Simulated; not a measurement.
Consider Si.

```cif
data_structure
_symmetry_space_group_name_H-M 'P 1'
_symmetry_Int_Tables_number 1
_cell_length_a 4.8120
_cell_length_b 5.2841
_cell_length_c 9.2242
_cell_angle_alpha 90.000
_cell_angle_beta 90.000
_cell_angle_gamma 90.000
_cell_volume 234.54
loop_
_atom_site_label
_atom_site_type_symbol
_atom_site_fract_x
_atom_site_fract_y
_atom_site_fract_z
_atom_site_occupancy
Si1 Si 0.00000 0.00000 0.22023 1
Si2 Si 0.50000 0.50000 0.22023 1
Si3 Si 0.50000 0.00000 0.72023 1
Si4 Si 0.00000 0.50000 0.72023 1
Si5 Si 0.50000 0.00000 0.27977 1
Si6 Si 0.00000 0.50000 0.27977 1
Si7 Si 0.00000 0.00000 0.77977 1
Si8 Si 0.50000 0.50000 0.77977 1
Si9 Si 0.00000 0.27261 0.00000 1
Si10 Si 0.50000 0.77261 0.00000 1
Si11 Si 0.50000 0.27261 0.50000 1
Si12 Si 0.00000 0.77261 0.50000 1
Si13 Si 0.50000 0.22739 0.00000 1
Si14 Si 0.00000 0.72739 0.00000 1
Si15 Si 0.00000 0.22739 0.50000 1
Si16 Si 0.50000 0.72739 0.50000 1
```

Space group Fmmm; a structure from a database of computed crystals, not necessarily the ambient phase.

Computed with Kohn-Sham DFT of a periodic cell, LDA, built-in PAW.

Q: What will maps of the valence pseudo-density and electron localisation function show?

A: Si–Si (2.40 Å): ρ is about 0.49 e/Å³ halfway; the ELF peaks at about 0.90 between the atoms.
Si–Si (2.49 Å): ρ at the midpoint is about 0.42 e/Å³; the ELF peaks at about 0.85 between the atoms.

Q: Does the calculation give a band gap?

A: It has no gap at the Fermi level at this level of theory.

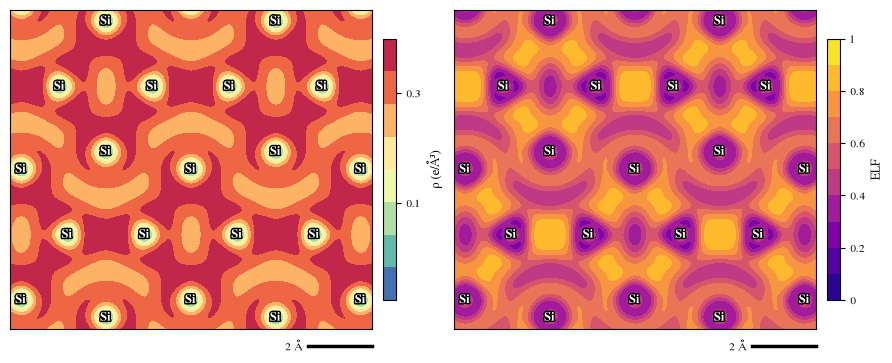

Computed valence pseudo-density and electron localisation function on the (100) plane of the conventional cell, in this order. 

Core electrons are frozen (PAW), and the valence fields are smoothed inside the atomic spheres.

Cost: the LDA single point behind this (4 atoms in its input) took 1.5 s of wall time on 2 threads of Intel Xeon 6975P-C (Granite Rapids), with a peak memory of 0.39 GiB. Launch command: `dft run input.yaml --threads 2 --pin off --max-ram 5632MiB --backend cpu --events-out ev --progress --plain --runs-dir out`. The host was shared, and the program was a development build.
